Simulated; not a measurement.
System: zincblende HgS, space group F-43m (No. 216), 2 atoms in the primitive cell; cubic a = 5.852 Å. Run without spin-orbit coupling: HSE06, built-in PAW, 4×4×4 k mesh, 420 eV cutoff, Fermi-Dirac smearing of 0.05 eV. Run with it: HSE06, built-in PAW, 4×4×4 k mesh, 420 eV cutoff, Fermi-Dirac smearing of 0.05 eV. Neither carries moments.

Without spin-orbit coupling the direct gap is 0.46 eV at Γ.

> What does spin-orbit coupling change near the gap?

The threefold valence top at Γ (six states with spin) splits into a twofold level on top and a fourfold one 0.064 eV below it, the reverse of the usual order. The vertical gap goes from 0.46 to 0.40 eV at Γ. The smallest gap over all k points computed narrows from 0.46 eV (valence top at Γ, conduction bottom at Γ) to 0.40 eV.

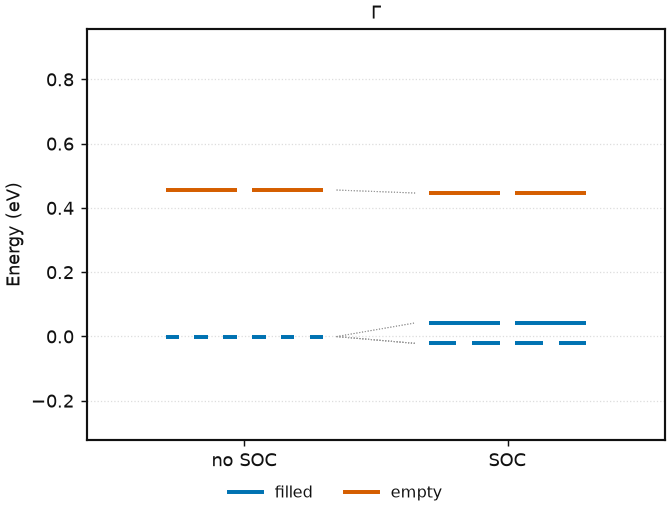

Levels at Γ, each bar one state with spin counted. Zero is the valence top without spin-orbit coupling, and the two sets are aligned on the mean of the six top valence states at Γ.

The k mesh is coarse, so the values aren't converged, least of all with exact exchange. The PAW data sets were made with another functional. The usual form of HgS is cinnabar.

Wall time of the runs with 2 atoms in the input: HSE06 single point with spin-orbit coupling, 65 s; HSE06 band structure, 83 s. They ran on 2 threads of Intel Xeon at 2.7 GHz. The times give a sense of scale, and aren't a controlled comparison. The hosts were shared with other jobs. The program was a development build.
